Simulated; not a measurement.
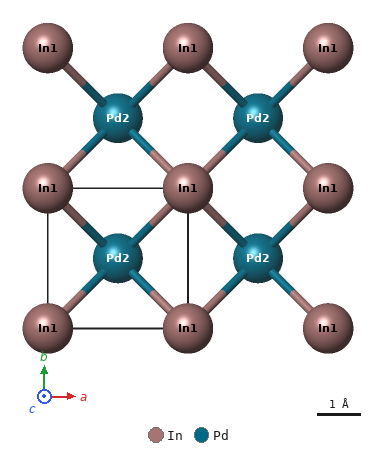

Starting structure of solid InPd (set up in Pm-3m). The picture is a ball-and-stick view of the cell of the calculation, repeated 2 × 2 × 1 with one cell outlined, seen along the c axis.

The run lets cell and atoms move.

The calculation used Kohn-Sham DFT of a periodic cell, HSEsol, built-in PAW.

The input:
```yaml
crystal:
  lattice:
    - [3.27188478, 0.0, 0.0]
    - [0.0, 3.27188478, 0.0]
    - [0.0, 0.0, 3.27188478]
  atoms:
    - { symbol: In, position: [0.0, 0.0, 0.0] }
    - { symbol: Pd, position: [0.5, 0.5, 0.5] }
hamiltonian:
  xc:
    exchange: hjs_pbesol
    correlation: pbesol
    exx: { coeff: 0.25, omega: 0.207 }
  pseudopotentials: { kind: paw }
kpoints:
  mp_grid: { grid: [4, 4, 4] }
scf:
  occupations: { method: fermi_dirac, width: 0.05 }
output:
  forces: true
  stress: true
  eigenvalues: true
  write_density: true
  write_potential: true
  elf: true
  volumetric_format: npy
relax:
  f_tol: 0.01
  max_steps: 40
  cell: { stress_tol: 0.05 }
```

Q: What does the optimiser find from here?

A: No atom moves by more than 0.005 Å relative to the cell. The volume changes by −3.8 %, with a = b = c 3.272 → 3.230 Å (−1.3 %). Some distances before and after: In1–Pd2 2.834 → 2.798 Å. The space group stays Pm-3m (No. 221). The energy falls by 21.9 meV per cell of the calculation in 2 accepted moves (4 points after the start). All forces vanish by symmetry, so only the cell relaxes. Pressure: −5.10 GPa at the start and 0.02 GPa at the end. The line search rejected the trial step at point 1 of the run, counted from 0. The SCF was repeated once at an unchanged geometry on a basis and grid sized afresh for the cell, which shifted the energy by 1.2 meV per cell of the calculation at most. At step 1 the optimiser overshot: the energy rose above the start, and later steps came back.

The end point in the same view:

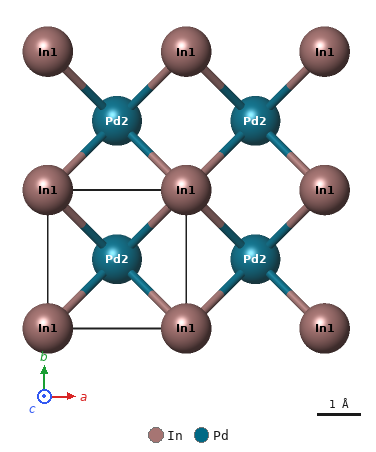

Limits of the set-up: the k-point mesh may be coarse for a cell with partly filled bands.

Timing: the HSEsol cell relaxation behind this (2 atoms in its input) took 33 s on one NVIDIA H100 GPU, with 2 threads of AMD EPYC 7R13 (Zen 3). The host was shared, and the program was a development build.
